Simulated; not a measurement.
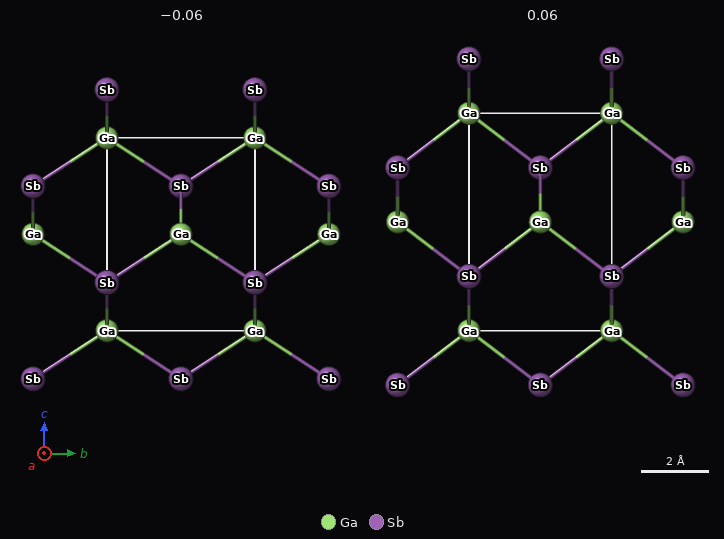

Crystalline GaSb (set up in F-43m), under uniaxial strain along c (a, b relaxed, atoms fixed by symmetry), with energies (extrapolated to zero smearing) counted from the relaxed crystal, which is the row at zero; the cubic crystal is set up in a tetragonal cell with a = a(cubic)/√2 and c = a(cubic). The picture shows the first and the last member. Style: ball-and-stick. Shown: the cell of the calculation, along the a axis.

Computed with an electronic-structure code: DFT PBE, scalar-relativistic, plane waves, PAW. Settings: plane-wave cutoff 420 eV; k-point mesh 12 × 12 × 8; occupations gaussian; smearing width 0.1 eV; no spin polarisation; force threshold 0.008 eV/Å.

```
strain  energy (meV/atom)  a (Å)  c (Å)
 −0.06              17.31  4.482  5.843
 −0.04                  ?      ?      ?
 −0.02               1.92  4.421  6.091
   0.0               0.00  4.395  6.215
  0.02               2.12  4.368  6.340
  0.04               8.40  4.346  6.464
  0.06              18.83  4.325  6.588
```

Fill in the missing row.

Answer. A parabola through three neighbouring rows (−0.06, −0.02, 0.0) gives, with Lagrange weights, (0.3333)(17.31) + (1.0000)(1.92) + (−0.3333)(0.00) = 7.69 meV/atom. The calculation gives 7.75 meV/atom (a = 4.450 Å, c = 5.967 Å). The estimate is 0.06 meV/atom too low. From the first member to the last: Ga–Sb 2.675 → 2.718 Å.

The whole series:

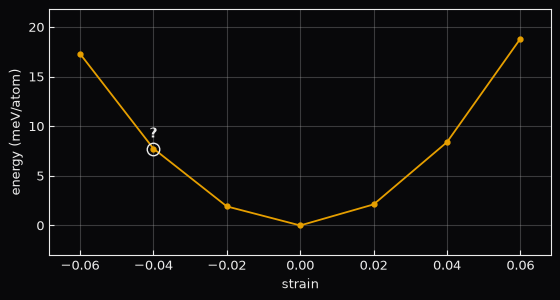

Wall times with 4 atoms in the input, where recorded: PBE single point, 52 s on one thread of AMD EPYC 7R43 (Zen 3); PBE cell relaxation (6 runs), 3.7 to 4.7 min each on one thread of Arm Neoverse V1. Launch command: `dft run input.yaml --threads 1 --pin off --max-ram 2560MiB --backend cpu --events-out ev --progress --plain --runs-dir out`. The times give a sense of scale, and aren't a controlled comparison. The hosts were shared with other jobs. The program was a development build.
